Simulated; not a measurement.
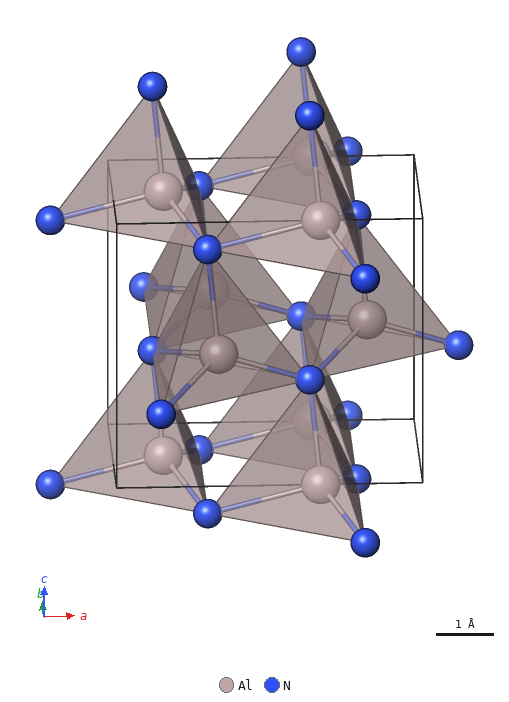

Figure 1. The structure (polyhedral view of the cell 2 times as large as that of the calculation, set on its symmetry axes, seen at an oblique angle; polyhedra are completed across the faces of the cell).

# AlN: single-point calculation

System: AlN (Cm, 4 atoms in the cell).
Method: DFT PBE, scalar-relativistic, plane waves, PAW, no spin polarisation.

The structure derives from an entry of the Crystallography Open Database. It belongs to a series of runs on one base structure; here: all N atoms moved +0.200 Å, as atom 3 towards its neighbour atom 2 (Al) at 1.885 A. Figures and captions count atoms from 1; the log counts them from 0 in places.

The input:
```yaml
crystal:
  lattice:
    - [3.1110021516, 0.0, 0.0]
    - [-1.5555010758, 2.6942068945, 0.0]
    - [0.0, 0.0, 4.978]
  atoms:
    - { symbol: Al, position: [0.3333333333, 0.6666666667, 0.0] }
    - { symbol: Al, position: [0.6666666667, 0.3333333333, 0.5] }
    - { symbol: "N", position: [0.262605524, 0.631302762, 0.3972005471] }
    - { symbol: "N", position: [0.5959388574, 0.2979694287, 0.8972005471] }
basis:
  ecutwfc: 420
kpoints:
  mp_grid: { grid: [9, 9, 6] }
hamiltonian:
  xc: pbe
scf:
  occupations: { method: gaussian, width: 0.05 }
output:
  forces: true
  stress: true
  eigenvalues: true
```

Run on 1 thread of an Arm (aarch64) CPU, shared host.

Output:
```
Engine: dft, aarch64-unknown-linux-gnu
Pseudopotentials: kind: paw
Pseudopotential: Al, paw, valence charge 3, recommended cutoff 420 eV (normal), Al.paw
Pseudopotential: N, paw, valence charge 5, recommended cutoff 420 eV (normal), N.paw
Functional definition: PBE
  parameter kappa = 0.804
  parameter beta = 0.06672455060314922
  exchange = pbe_x(kappa = kappa, mu = beta*pi^2/3)
  correlation = pbe_c(beta = beta)
Crystal: 4 atoms, lattice volume = 41.724 Å³
Basis set: ecut = 420 eV, 809 PW (Γ), exchange–correlation on 48×48×72 points (8 copies of the dense FFT grid, shifted against one another)
Bands: 12, of which v1, the nominal top of the filled ones, is band 8 counted from 1 (7 counted from 0)
Symmetry: 2 space group operations
Space group: Cm (ITA 8), of the structure as read, at distance tolerance 3.5e-5 Å
k-points: 140 of 486 (time reversal used)
Non-local potential: Al, projectors of the file, l = 0: 2, l = 1: 2, l = 2: 1
Non-local potential: N, projectors of the file, l = 0: 2, l = 1: 2, l = 2: 1
PAW form: soft (Blöchl's): semilocal exchange-correlation on the pseudo side does not see the compensation charge
PAW one-centre angular grid: Al, 110 points (default); XC on 64 Gauss nodes
PAW one-centre angular grid: N, 110 points (default); XC on 64 Gauss nodes
Initial density: superposition of atomic densities (neutral atoms: chi_scale 0, normalization atom), corrected by the library's trained network
Initial wavefunctions: pseudopotential atomic-orbital guess
Functional: x = pbe(κ = 0.804, μ = 0.2195149727645171), c = pbe(β = 0.06672455060314922)
SCF iter   1: F=—  HF=-1847.775339 eV  |F-HF|=—  |Δ(HF+E_count)|=         —  Δρ=1.17e-3  dr2=3.33e-4  ethr=1.77e-3  ⟨swp⟩=5.6  Hψ=11070  notcnv=0
preconditioner: auto → none  [insulator: Δε(μ)=3.794 eV  Ē_g=13.078 eV  σ=0.050 eV  W_gap=1.00  n_scr=2 (ndim 8)  ℏωp=23.0 eV  f_vac=0.000  D(μ)=0.00/eV (n_scr^D=0)  ε∞_Penn≈4.1]
SCF iter   2: F=—  HF=-1847.775772 eV  |F-HF|=—  |Δ(HF+E_count)|=   4.33e-4  Δρ=5.47e-4  dr2=6.05e-5  ethr=2.08e-6  ⟨swp⟩=2.5  Hψ=3792  notcnv=0
SCF iter   3: F=—  HF=-1847.775878 eV  |F-HF|=—  |Δ(HF+E_count)|=   1.06e-4  Δρ=8.15e-5  dr2=1.59e-6  ethr=3.78e-7  ⟨swp⟩=2.6  Hψ=3025  notcnv=0
SCF iter   4: F=—  HF=-1847.775880 eV  |F-HF|=—  |Δ(HF+E_count)|=   1.80e-6  Δρ=2.38e-5  dr2=3.76e-7  ethr=9.96e-9  ⟨swp⟩=2.0  Hψ=2520  notcnv=0
iter 5 did not close the SCF: its close was put off for the readings that it lacked (scf_convergence_deferred on its scf_iter line)
SCF iter   5: F=-1847.775880 eV  HF=-1847.775880 eV  |F-HF|=8.05e-9  |Δ(HF+E_count)|=   4.98e-8  Δρ=6.82e-6  dr2=2.77e-8  ethr=2.35e-9  ⟨swp⟩=2.0  Hψ=2481  notcnv=0
SCF iter   6: F=-1847.775880 eV  HF=-1847.775880 eV  |F-HF|=6.46e-10  |Δ(HF+E_count)|=   3.72e-9  Δρ=2.06e-6  dr2=8.95e-10  ethr=1.73e-10  ⟨swp⟩=2.0  Hψ=5310  notcnv=0
SCF 1 converged in 6 iterations: F = -1847.775880 eV  dr2 = 8.95e-10
  greatest PAW one-centre occupation: 0.792 electrons in one spin orbital (limit 2), on the N atom at site 2 (counted from 0), in its partial waves of l = 0
SCF converged after 6 iterations
Free energy (F): -1847.775880 eV
Harris-Foulkes:  -1847.775880 eV  (|F-HF|=6.46e-10)
Internal energy: -1847.775880 eV  (E = F + TS)
E sigma→0 (E₀):  -1847.775880 eV
Fermi energy:    9.382804 eV
--- Per-component energies (eV) ---
  E_band       = 30.423678
  E_kinetic    = 320.236092
  E_local      = -451.831477  (includes V_loc(G=0)·N_el)
  E_nonlocal   = 111.677914
  E_hartree    = 156.754005
  E_xc         = -203.948976
  E_vxc        = -216.247608  (∫ρ·V_xc dr)
  E_paw        = -1190.696890  (= ΣΔE_a)
  E_vpaw       = -46.919258  (= ΣTr[D̂ρ^β])
  E_aug_tail   = 0.000192  (compensation charges beyond the density's cutoff)
  E_ewald      = -589.966740
  E_smearing   = -0.000000  (= −TS)
  E_closure    = -0.000000  (closes the sum)
  Σ components = -1847.775880   (vs F -1847.775880, Δ=0.00e0)
--- Forces (eV/Å), atoms counted from 1 ---
  atom   1  Al    -2.11815473    -1.22291720     1.22966114
  atom   2  Al    -4.06957106    -2.34956795     1.47795122
  atom   3  N      4.07916713     2.35510824    -1.48488813
  atom   4  N      2.10857019     1.21738357    -1.22275856
  max |Σ_I F_I| component: 3.43e-5 eV/Å
--- Stress (GPa, compression-positive) ---
       16.635987       2.756439      -7.247272
        2.756439      13.453125      -4.184215
       -7.247286      -4.184223      -0.415775
  P = ⅓ Tr σ = 9.8911 GPa (98.911 kbar)
--- Band table (eV; the first three rows and the last of 140) ---
  k-point 0: bands = ["-8.0368", "-5.9174", "1.2587", "5.9713", "6.0200", "6.9095", "6.9788", "7.4850", "11.2806", "13.7328", "17.8322", "18.2434"]
  k-point 1: bands = ["-7.9313", "-6.1205", "1.6263", "5.9947", "6.0234", "6.6183", "6.9512", "7.1383", "11.8064", "13.8076", "17.6144", "18.2048"]
  k-point 2: bands = ["-7.6257", "-6.6057", "2.5933", "5.3216", "6.0456", "6.1538", "6.8916", "6.9793", "12.7939", "13.8972", "17.2403", "18.0415"]
  k-point 139: bands = ["-5.6921", "-5.6515", "1.4981", "1.8716", "4.6190", "5.0990", "6.1073", "6.3495", "12.8943", "12.9147", "16.1475", "16.6567"]
```

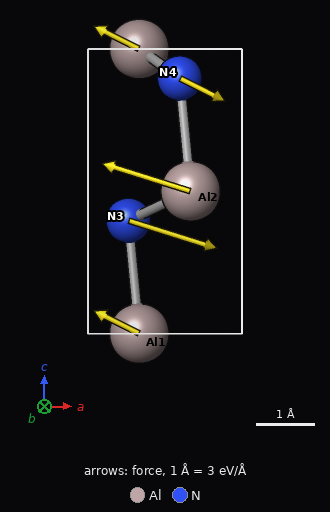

Figure 2. Forces on the atoms as yellow arrows (ball-and-stick view of the cell of the calculation, along the b axis; atoms are numbered from 1 in the order of the input). The largest act on N3 (4.94 eV/Å); Al2 (4.93 eV/Å); Al1 (2.74 eV/Å); N4 (2.72 eV/Å). The geometry is not a stationary point of this energy.

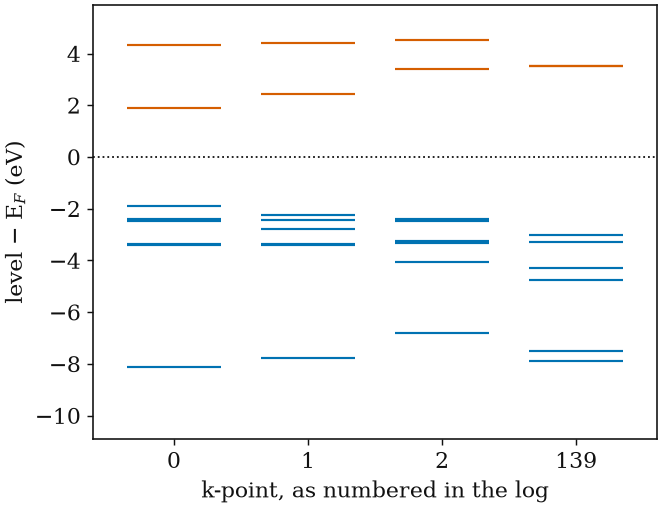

Figure 3. Kohn–Sham levels near the Fermi level (dotted) at the few k-points that the log prints; levels within 0.02 eV of each other stand side by side. Among these points the highest filled and lowest empty levels are 3.80 eV apart, which is the gap on the mesh.

Key numbers:

```tsv
quantity	value
outcome	converged
space group (tolerance 0.01 Å)	Cm (8)
electrons treated	16
free energy	−1847.7759 eV
Fermi energy	9.383 eV
gap on the k-point mesh	3.80 eV
pressure	9.89 GPa
largest force (length of the vector)	4.939 eV/Å
wall time	5.9 s
peak memory	0.35 GiB
```
